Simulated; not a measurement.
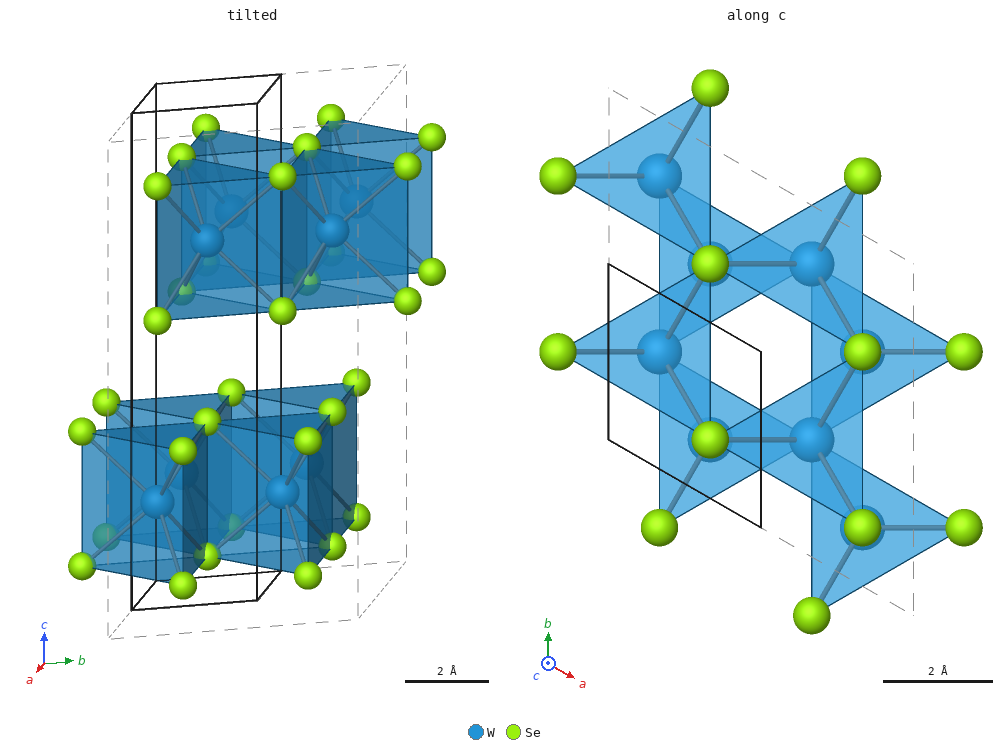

View slightly off an axis and along the c axis, drawn as a polyhedral model. The solid frame is a single unit cell within a 2×2×1 block. Some atoms of the next cells are drawn as well.

In words:

Formula: WSe2. Within 0.01 Å the space group is P6_3/mmc (No. 194), primitive hexagonal: 2H molybdenite (MoS₂) type. The cell has 6 atoms, namely 2 W, 4 Se. The polyhedra are WSe6 trigonal prisms; they share edges. Each W atom is coordinated by six Se in a trigonal prismatic arrangement at about 2.5 Å. Se is linked to three W in a trigonal pyramidal arrangement at about 2.5 Å. Some metal-metal contacts may not be counted. The contacts within bonding distance build WSe2 layers parallel to (001).

Origin of the cell: a structure listed in the Materials Project. Earlier steps of the study, as a rule a relaxation of our own, may have changed the cell and positions, so they can lie some per cent off the listed ones. An electronic-structure calculation with the program was run on it.

Time and hardware: a run of the PBEsol+D3(BJ) single point behind this (6 atoms in its input) took 6.7 s on one thread of AMD EPYC 9R45 (Zen 5), with a peak memory of 0.64 GiB. The host was shared, so the time is rough. The program was a development build.
